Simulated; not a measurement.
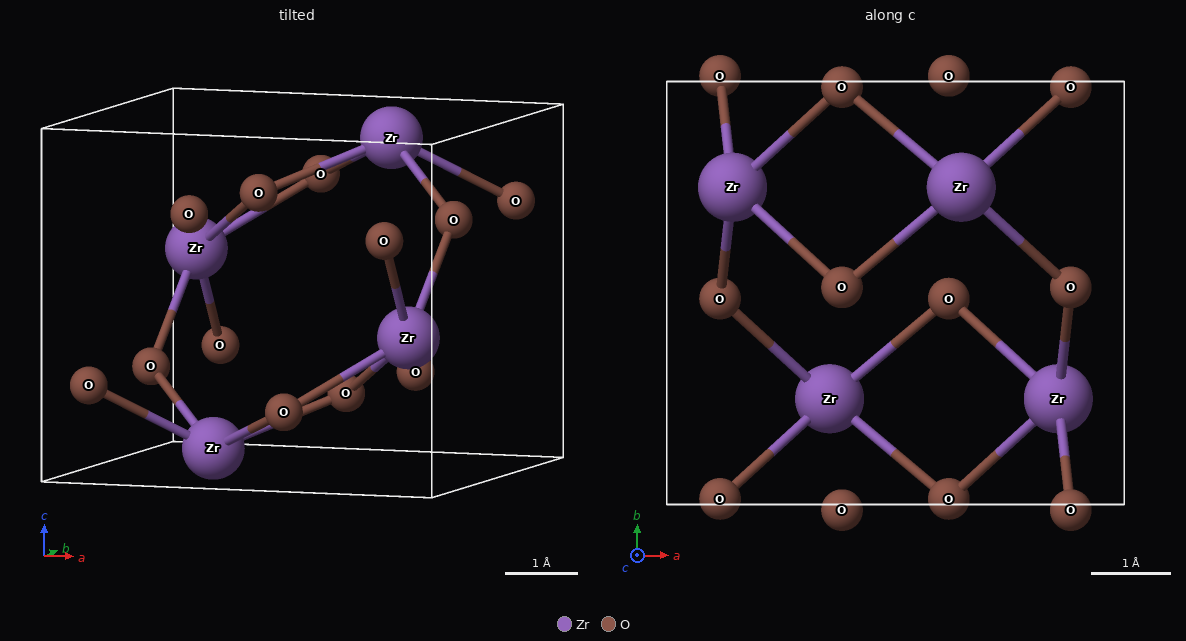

The image is a ball-and-stick drawing of a crystal, viewed slightly off an axis and along the c axis. Lines trace the edges of the conventional unit cell.

ZrO$_{2}$, space group Pnma (No. 62), a = 5.822 Å, b = 5.383 Å, c = 4.983 Å, α = 90.00°, β = 90.00°, γ = 90.00°. Starting structure: a structure listed in the Materials Project. Earlier steps of the study, as a rule a relaxation of our own, may have changed the cell and positions, so they can lie some per cent off the listed ones. A calculation with the program used it as input.

This one geometry was computed with an electronic-structure code (DFT, plane waves, PAW) at five levels of theory: HSE06, PBE, PBE0, r2SCAN and PBE with spin-orbit coupling. It was relaxed beforehand with r2SCAN.

Which level gives the highest pressure at this volume, and what does that say about its equilibrium volume?

Highest: PBE (3.1 GPa) and PBE with spin-orbit coupling (3.1 GPa), which points to the largest equilibrium volume. Lowest, with the smallest volume: HSE06 (-2.1 GPa) and PBE0 (-2.0 GPa). Levels within 0.5 GPa of each other can't be told apart.

How does the band gap change with the level of theory?

PBE: a gap of 3.59 eV, indirect; PBE with spin-orbit coupling: a gap of 3.59 eV, indirect; r2SCAN: a gap of 4.08 eV, indirect; HSE06: a gap of 5.18 eV, indirect; PBE0: a gap of 5.94 eV, indirect.

Collect the results in a table.

| level | cutoff (eV) | k-mesh of the run's cell | gap (eV) | pressure (GPa) |
| --- | --- | --- | --- | --- |
| HSE06 | 420 | 4×4×4 | 5.18 | -2.1 |
| PBE | 420 | 4×6×6 | 3.59 | 3.1 |
| PBE0 | 420 | 4×4×4 | 5.94 | -2.0 |
| r2SCAN | 500 | 4×6×6 | 4.08 | 0.0 |
| PBE with spin-orbit coupling | 420 | 4×6×6 | 3.59 | 3.1 |

Gaps are taken on the k-mesh, the band path or extra points of each run.

Cost: 5 timed runs behind this (inputs of 12 atoms) took 8.7 s to 1.9 min of wall time each (median 13 s), on one NVIDIA H100 GPU, with 2 threads of AMD EPYC 7R13 (Zen 3). Of these: r2SCAN single point, 8.7 s; PBE band structure, 11 s; PBE0 single point, 98 s; HSE06 single point, 1.9 min. The times give a sense of scale, and aren't a controlled comparison. The hosts were shared with other jobs. The program was a development build.
